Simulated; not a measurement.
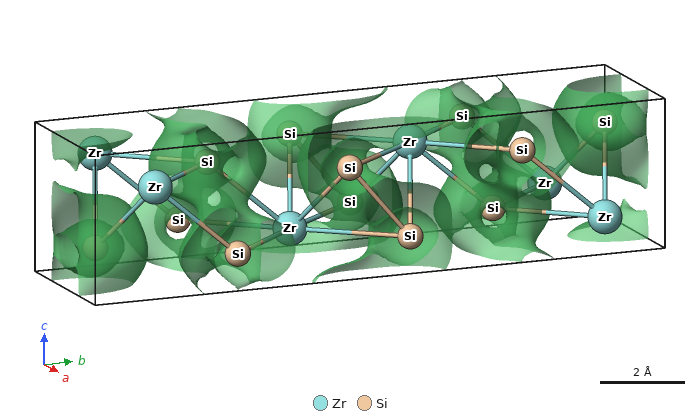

ZrSi$_{2}$. Isosurface of the ELF at 0.6 (green), seen slightly off an axis. Only the valence region is drawn (cores and ρ < 0.01 e/Å³ removed). Sticks mark near contacts.

Space group Cmcm; a cell that goes back to a database of computed crystals (as listed there, or changed since), not necessarily the ambient phase.

These are results of DFT PBE, scalar-relativistic, plane waves, PAW, not measurements.

In a PAW calculation such maps are meaningful between the atoms, not at the nuclei.

### Where are the electrons localised?

The surface consists of channels that run through the cell in one direction and sheets that run through the cell in two directions, counted in one cell of 12 atoms. Regions shared between cells count once. Along the contacts the grid gives the following. Si–Si (2.42 Å): the ELF peaks at about 0.75 between the atoms. Zr–Si (2.72 Å): the ELF peaks at about 0.80 in the valence shell of Si, 0.9 Å from its nucleus, and is about 0.35 at the midpoint.

Timing: the PBE single point behind this (6 atoms in its input) needed 5.5 s (wall time) on 4 threads of Arm Neoverse V2, with a peak memory of 0.57 GiB. Launch command: `dft run input.yaml --threads 4 --pin off --max-ram 8192MiB --backend cpu --events-out ev --progress --plain --runs-dir out`. The host was shared, and the program was a development build.
